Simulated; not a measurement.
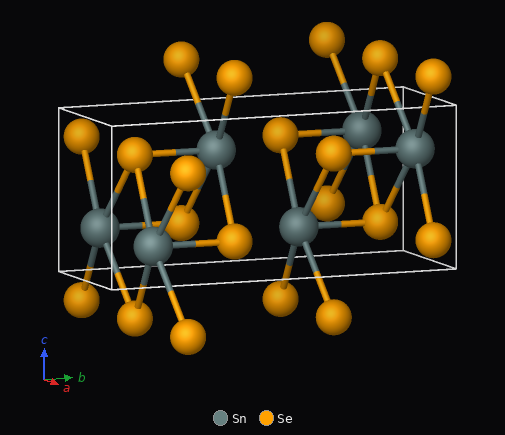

The structure above is drawn in ball-and-stick style and viewed slightly off an axis. The lines enclose the conventional unit cell; boundary atoms appear with their images. Some neighbours outside the box are added.

SnSe, space group Cmcm (No. 63), a = 4.06 Å, b = 11.01 Å, c = 4.88 Å, α = 90.00°, β = 90.00°, γ = 90.00°.

Run with DFT PBE+D3(BJ), scalar-relativistic, plane waves, PAW and these settings: a 420 eV plane-wave basis, k-points about 0.21 Å⁻¹ apart, Gaussian smearing of 0.05 eV, no spin polarisation.

**Does it come out as a metal, or with a gap?**

A semiconductor at this level, with a gap of 0.32 eV on the k-mesh (the true edges may lie between mesh points, so the gap can be somewhat smaller).

**Under what pressure is the structure?**

The computed pressure is -0.8 GPa (stretched: it would shrink). The stress isn't hydrostatic: its largest component is 6.9 GPa in size.

The initial geometry was a measured structure from the Crystallography Open Database. The cell was then strained or its atoms displaced on purpose. A calculation with the program used it as input.

At this level of theory the cell isn't at rest (forces up to 0.7 eV/Å), so its distances can differ from those at equilibrium, the more so the softer the solid.

The PBE+D3(BJ) single point behind this (4 atoms in its input) took 16 s (wall time) on one thread (processor not recorded). Command: `dft run input.yaml --threads 1 --pin off --max-ram 1228MiB --backend cpu --events-out ev --progress --plain --runs-dir out`. The program was a development build.
